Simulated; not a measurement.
# Ti₁₂O: single-point calculation (part 1 of 2)

System: Ti₁₂O (slab, 13 atoms in the cell).
Method: DFT PBE, scalar-relativistic, plane waves, PAW, no spin polarisation.

The structure derives from an entry of the Crystallography Open Database. It belongs to a series of runs on one base structure; here: repeats removed: 1. Figures and captions count atoms from 1; the log counts them from 0 in places.

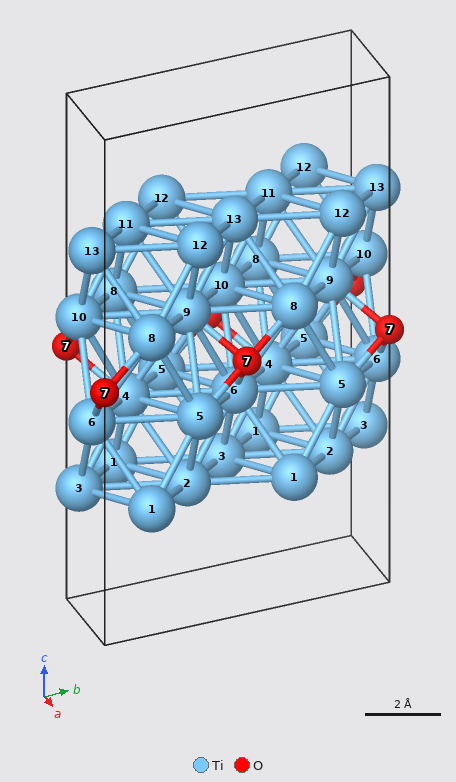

Figure 1. The structure (ball-and-stick view of the 1 × 2 repeat of the cell, with the vacuum cut short, seen slightly off an axis; atoms are numbered from 1 in the order of the input). An atom can appear more than once, as a periodic image.

Key numbers

| quantity | value |
| --- | --- |
| outcome | converged |
| electrons treated | 150 |
| free energy | −30561.0494 eV |
| work function, top face | 4.44 eV |
| work function, bottom face | 4.44 eV |
| Fermi energy | 3.366 eV |
| gap on the k-point mesh | none (metallic) |
| work function (upper face) | 4.44 eV |
| largest force (length of the vector) | 0.522 eV/Å |
| hardware | 2 threads of Intel Xeon (Granite Rapids), 192 GiB of memory available, shared host |
| wall time | 19 s (CPU time 37 s) |
| peak memory | 1.1 GiB |

Remarks

The program warns: the exchange-correlation potential is rough where the density is thin.

The input
```yaml
crystal:
  lattice:
    - [5.1148919682, 0.0, 0.0]
    - [-2.5574459841, 4.4296263821, 0.0]
    - [0.0, 0.0, 22.0263093401]
  atoms:
    - { symbol: Ti, position: [0.0, 0.3311395184, 0.3405018918] }
    - { symbol: Ti, position: [0.6688604816, 0.6688604816, 0.3405018918] }
    - { symbol: Ti, position: [0.3311395184, 0.0, 0.3405018918] }
    - { symbol: Ti, position: [0.3311395184, 0.3311395184, 0.4438828618] }
    - { symbol: Ti, position: [0.0, 0.6688604816, 0.4438828618] }
    - { symbol: Ti, position: [0.6688604816, 0.0, 0.4438828618] }
    - { symbol: O, position: [0.0, 0.0, 0.5] }
    - { symbol: Ti, position: [0.0, 0.3311395184, 0.5561171382] }
    - { symbol: Ti, position: [0.6688604816, 0.6688604816, 0.5561171382] }
    - { symbol: Ti, position: [0.3311395184, 0.0, 0.5561171382] }
    - { symbol: Ti, position: [0.3311395184, 0.3311395184, 0.6594981082] }
    - { symbol: Ti, position: [0.0, 0.6688604816, 0.6594981082] }
    - { symbol: Ti, position: [0.6688604816, 0.0, 0.6594981082] }
basis:
  ecutwfc: 420
kpoints:
  mp_grid: { grid: [9, 9, 1] }
hamiltonian:
  xc: pbe
scf:
  occupations: { method: gaussian, width: 0.1 }
output:
  forces: true
  stress: true
  eigenvalues: true
  write_density: true
  write_potential: true
  elf: true
  volumetric_format: npy
efield:
  axis: 3
  dipole_correction: true
  ramp_width: 0.04
```

Run as:
```bash
dft run input.yaml --threads 2 --pin off --max-ram 5120MiB --backend cpu --events-out ev --progress --plain --runs-dir out
```

What the program printed
```
Engine: dft, x86_64-unknown-linux-gnu
Pseudopotentials: kind: paw
Pseudopotential: Ti, paw, valence charge 12, recommended cutoff 420 eV (normal), Ti.paw
Pseudopotential: O, paw, valence charge 6, recommended cutoff 420 eV (normal), O.paw
Functional definition: PBE
  parameter kappa = 0.804
  parameter beta = 0.06672455060314922
  exchange = pbe_x(kappa = kappa, mu = beta*pi^2/3)
  correlation = pbe_c(beta = beta)
Crystal: 13 atoms, lattice volume = 499.051 Å³
Basis set: ecut = 420 eV, 9775 PW (Γ), exchange–correlation on 72×72×300 points (8 copies of the dense FFT grid, shifted against one another)
Bands: 90, of which v1, the nominal top of the filled ones, is band 75 counted from 1 (74 counted from 0)
Symmetry: 6 space group operations
k-points: 12 of 81 (time reversal used)
Non-local potential: Ti, projectors of the file, l = 0: 3, l = 1: 2, l = 2: 3, l = 3: 1
Non-local potential: O, projectors of the file, l = 0: 2, l = 1: 2, l = 2: 1
PAW form: soft (Blöchl's): semilocal exchange-correlation on the pseudo side does not see the compensation charge
PAW one-centre angular grid: Ti, 590 points (default); XC on 64 Gauss nodes
PAW one-centre angular grid: O, 110 points (default); XC on 64 Gauss nodes
Initial density: superposition of atomic densities (neutral atoms: chi_scale 0, normalization atom), corrected by the library's trained network
Initial wavefunctions: pseudopotential atomic-orbital guess
Functional: x = pbe(κ = 0.804, μ = 0.2195149727645171), c = pbe(β = 0.06672455060314922)
SCF iter   1: F=—  HF=-30561.151830 eV  |F-HF|=—  |Δ(HF+E_count)|=         —  Δρ=1.13e-2  dr2=3.81e0  ethr=1.77e-3  p=0.000 e·Å  D=8.75e-14 V/Å  ΔV_dip=-0.00 eV  dr2_dipole=1.33e-8  V_vac-E_F(+/−)=4.10/4.10 eV  ⟨swp⟩=9.7  Hψ=5142  notcnv=0
efield: sawtooth ramp at fractional position 0.9800 (placed from the atoms, in the widest stretch of the axis that holds none; the zero of the levels goes with the place), width 0.0400; the density the first Hamiltonian is built on has a dipole p = 0.000 e·Å; the dipole correction subtracts the counter field D = 8.75e-14 V/Å, which shifts the + side's vacuum level by -0.00 eV against the − side's; the planar-averaged density in the ramp window peaks in size at 1.3e-4 e/Å³
preconditioner: auto → LDOS  [metal: Δε(μ)=0.010 eV  Ē_g=2.744 eV  σ=0.100 eV  W_gap=0.05  n_scr=92 (ndim 8)  ℏωp=12.0 eV  f_vac=0.495  D(μ)=20.70/eV (n_scr^D=174)  β→1.0]
SCF iter   2: F=—  HF=-30561.087771 eV  |F-HF|=—  |Δ(HF+E_count)|=   6.41e-2  Δρ=7.38e-3  dr2=1.15e0  ethr=1.77e-3  p=0.000 e·Å  D=1.81e-6 V/Å  ΔV_dip=-0.00 eV  dr2_dipole=9.88e-9  V_vac-E_F(+/−)=4.38/4.38 eV  ⟨swp⟩=2.5  Hψ=1543  notcnv=0  defer=29
SCF iter   3: F=—  HF=-30561.050748 eV  |F-HF|=—  |Δ(HF+E_count)|=   3.70e-2  Δρ=1.68e-3  dr2=3.31e-2  ethr=7.70e-4  p=0.000 e·Å  D=2.64e-6 V/Å  ΔV_dip=-0.00 eV  dr2_dipole=1.02e-9  V_vac-E_F(+/−)=4.36/4.36 eV  ⟨swp⟩=2.2  Hψ=1516  notcnv=0  defer=29
SCF iter   4: F=—  HF=-30561.049333 eV  |F-HF|=—  |Δ(HF+E_count)|=   1.41e-3  Δρ=6.80e-4  dr2=2.60e-3  ethr=2.21e-5  p=0.000 e·Å  D=1.51e-6 V/Å  ΔV_dip=-0.00 eV  dr2_dipole=5.52e-10  V_vac-E_F(+/−)=4.40/4.40 eV  ⟨swp⟩=3.0  Hψ=1624  notcnv=0  defer=23
SCF iter   5: F=—  HF=-30561.049391 eV  |F-HF|=—  |Δ(HF+E_count)|=   5.78e-5  Δρ=3.43e-4  dr2=8.54e-4  ethr=1.73e-6  p=0.000 e·Å  D=1.15e-6 V/Å  ΔV_dip=-0.00 eV  dr2_dipole=7.42e-11  V_vac-E_F(+/−)=4.42/4.42 eV  ⟨swp⟩=2.2  Hψ=1415  notcnv=0  defer=23
SCF iter   6: F=—  HF=-30561.049486 eV  |F-HF|=—  |Δ(HF+E_count)|=   9.50e-5  Δρ=9.97e-5  dr2=6.77e-5  ethr=5.70e-7  p=0.000 e·Å  D=8.01e-7 V/Å  ΔV_dip=-0.00 eV  dr2_dipole=4.24e-11  V_vac-E_F(+/−)=4.43/4.43 eV  ⟨swp⟩=2.0  Hψ=1366  notcnv=0  defer=23
SCF iter   7: F=—  HF=-30561.049405 eV  |F-HF|=—  |Δ(HF+E_count)|=   8.10e-5  Δρ=3.67e-5  dr2=1.06e-5  ethr=4.51e-8  p=0.000 e·Å  D=4.29e-7 V/Å  ΔV_dip=-0.00 eV  dr2_dipole=1.86e-11  V_vac-E_F(+/−)=4.44/4.44 eV  ⟨swp⟩=2.0  Hψ=1328  notcnv=0  defer=23
SCF iter   8: F=—  HF=-30561.049414 eV  |F-HF|=—  |Δ(HF+E_count)|=   8.76e-6  Δρ=1.26e-5  dr2=1.21e-6  ethr=7.06e-9  p=0.000 e·Å  D=1.92e-7 V/Å  ΔV_dip=-0.00 eV  dr2_dipole=1.88e-11  V_vac-E_F(+/−)=4.44/4.44 eV  ⟨swp⟩=2.6  Hψ=1444  notcnv=0  defer=23
SCF iter   9: F=—  HF=-30561.049414 eV  |F-HF|=—  |Δ(HF+E_count)|=   7.88e-7  Δρ=4.75e-6  dr2=1.47e-7  ethr=8.04e-10  p=0.000 e·Å  D=7.62e-8 V/Å  ΔV_dip=-0.00 eV  dr2_dipole=1.02e-12  V_vac-E_F(+/−)=4.44/4.44 eV  ⟨swp⟩=2.5  Hψ=1432  notcnv=0  defer=23
SCF iter  10: F=-30561.049415 eV  HF=-30561.049415 eV  |F-HF|=4.24e-8  |Δ(HF+E_count)|=   2.47e-7  Δρ=1.70e-6  dr2=1.46e-8  ethr=6.67e-11  p=0.000 e·Å  D=4.38e-8 V/Å  ΔV_dip=-0.00 eV  dr2_dipole=1.01e-12  V_vac-E_F(+/−)=4.44/4.44 eV  ⟨swp⟩=20.9  Hψ=7820  notcnv=0
SCF 1 converged in 10 iterations: F = -30561.049415 eV  dr2 = 1.46e-8
  greatest PAW one-centre occupation: 0.999 electrons in one spin orbital (limit 2), on the Ti atom at site 2 (counted from 0), in its partial waves of l = 0
```

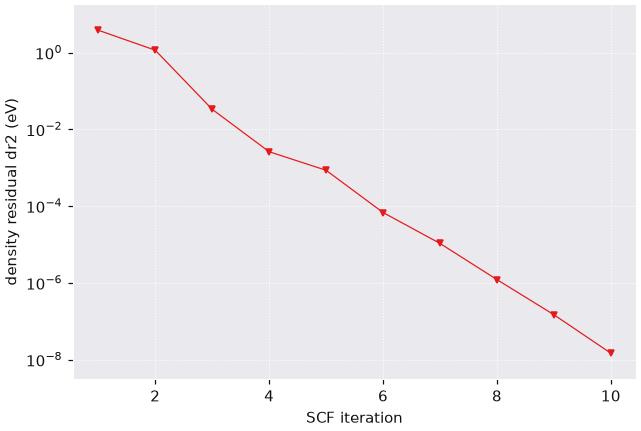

Figure 2. Convergence of the self-consistent field: density residual dr2 against the SCF iteration. The residual falls at every step.

```
WARN: The output density's exchange-correlation potential varies sharply where the density is thin. Do not read a vacuum level from v_tot or v_xc, or from such a field of the output density. On a cell that repeats whose density bears no net charge and no dipole along the vacuum's axis use v_es (v_loc + v_h of the components); under efield.dipole_correction with no amplitude use v_es + v_field, which holds any external_charges[].barrier, or the levels of the report's work_function block, which leave it out; under a non-zero efield.amplitude the vacuum is tilted and has no level; on a cell that repeats and bears such a dipole with no correction it is tilted too, and efield.dipole_correction with no amplitude gives each side of its ramp a level where efield: is served; in a cell that repeats whose density bears a net charge (total_charge, or a fill off its count) it is curved and has none; of a slab under crystal.periodic whose density bears no net charge use v_es, which has a level on each side, short of where the two are joined; of another it falls or rises all the way out and has none; of a slab beside external_charges read slab_vacuum_level instead, which it has where they leave it neutral. The grid or the basis barely resolves most such structure, and the values can differ between equally converged runs; as a rule a tighter scf.convergence.dr2_threshold does not remove it. Where the density itself ripples (under the LDA too) a higher basis.ecutwfc lessens it. The files hold the spikes' plane waves up to the density's cutoff. Files: v_tot_of_output_density and the like, and their columns of v_z.tsv (output.write_potential); v_xc_of_output_density and the like, and their columns of v_comp_z.tsv (output.write_potential_components). Measured: with its Gaussian average of σ = 0.25 Å subtracted twice, the exchange-correlation potential is over 0.1 eV at 2834 of the grid points where the equally averaged density (valence and model cores) is under 1e-3 e/Å³, and 0.884 eV at the most among them, at an averaged density of 1.4e-7 e/Å³. The input density's (outcome.potential() and, of a run that writes arrays, v_tot and v_xc) is over 0.1 eV, so measured, at 48 points of its own thin density, 0.128 eV at the most. See output.write_potential in the manual, Limitations
SCF converged after 10 iterations
Free energy (F): -30561.049415 eV
Harris-Foulkes:  -30561.049415 eV  (|F-HF|=4.24e-8)
Internal energy: -30560.939176 eV  (E = F + TS)
E sigma→0 (E₀):  -30560.994295 eV
Entropy (-TS):   -0.110239 eV (-8.480 meV/atom)
Fermi energy:    3.365766 eV
Dipole field:    D = 0.000001 V/Å  (p = 0.000002 e·Å, saw-weighted, corrected)
Work function:   Φ+ = 4.4394 eV   Φ− = 4.4394 eV
Levels:          The Fermi level and band energies are counted from a zero that moves with the ramp; work functions are not
--- Per-component energies (eV) ---
  E_band       = -3394.278529
  E_kinetic    = 3433.406516
  E_local      = -124799.855861  (includes V_loc(G=0)·N_el)
  E_nonlocal   = 148.427127
  E_hartree    = 60728.986670
  E_xc         = -1236.086857
  E_vxc        = -1547.633979  (∫ρ·V_xc dr)
  E_paw        = -12729.403357  (= ΣΔE_a)
  E_vpaw       = -2086.593842  (= ΣTr[D̂ρ^β])
  E_aug_tail   = 0.003821  (compensation charges beyond the density's cutoff)
  E_efield     = 0.000000  (sawtooth field / dipole correction)
  E_vefield    = 0.000000  (∫n·V_field dr)
  E_ewald      = 43893.582765
  E_smearing   = -0.110239  (= −TS)
  E_closure    = -0.000000  (closes the sum)
  Σ components = -30561.049415   (vs F -30561.049415, Δ=0.00e0)
--- Forces (eV/Å), atoms counted from 1 ---
  atom   1  Ti    -0.07388164     0.12796676     0.44659623
  atom   2  Ti    -0.07388164    -0.12796676     0.44659623
  atom   3  Ti     0.14776329     0.00000000     0.44659623
  atom   4  Ti    -0.07152289    -0.12388127    -0.50157119
  atom   5  Ti    -0.07152289     0.12388127    -0.50157119
  atom   6  Ti     0.14304577     0.00000000    -0.50157119
  atom   7  O      0.00000000     0.00000000     0.00000012
  atom   8  Ti     0.07152288    -0.12388126     0.50157088
  atom   9  Ti     0.07152288     0.12388126     0.50157088
  atom  10  Ti    -0.14304576    -0.00000000     0.50157088
  atom  11  Ti     0.07388181     0.12796705    -0.44659667
  atom  12  Ti     0.07388181    -0.12796705    -0.44659667
  atom  13  Ti    -0.14776362    -0.00000000    -0.44659667
  max |Σ_I F_I| component: 2.12e-6 eV/Å
--- Stress (GPa, compression-positive) ---
       -1.679799       0.000000      -0.000000
        0.000000      -1.679799      -0.000000
       -0.000000      -0.000000      -1.827634
  P = ⅓ Tr σ = -1.7291 GPa (-17.291 kbar)
--- Band table (eV; the first three rows and the last of 12) ---
```
